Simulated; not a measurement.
Read the following structure.

```
As
1.0
     3.72911    0.00000    0.00000
     0.00000   10.87566    0.00000
     0.00000    0.00000    4.28622
As
8
Direct
  0.00000 0.88808 0.94439
  0.50000 0.88808 0.55561
  0.50000 0.61192 0.05561
  0.00000 0.61192 0.44439
  0.50000 0.38808 0.94439
  0.00000 0.38808 0.55561
  0.00000 0.11192 0.05561
  0.50000 0.11192 0.44439
```

### Say what kind of structure these coordinates give.

The element is arsenic. The symmetry is that of Cmce (No. 64), on a base-centred orthorhombic lattice. The cell holds eight atoms. Each As atom has three As in a trigonal pyramidal arrangement at 2.48 to 2.50 Å around it. The bonds build As layers parallel to (010).

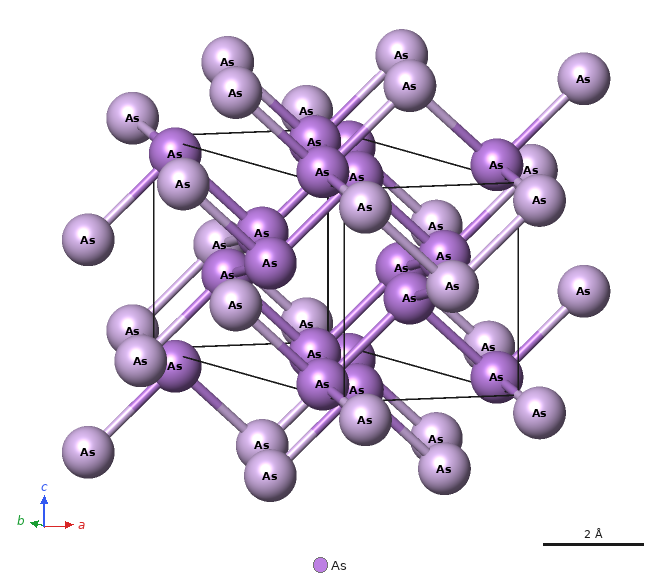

Drawn in the ball-and-stick manner and seen slightly off an axis. The conventional unit cell is drawn as a box. The bonded neighbours beyond the faces are included, in fainter colours.

The structure comes from a structure as deposited in the Crystallography Open Database. Relaxation method: DFT, PBEsol, plane waves (420 eV) with PAW, scalar-relativistic.

Cost: the PBEsol relaxation behind this (4 atoms in its input) took 2 min of wall time on 2 threads (processor not recorded). The program was a development build.
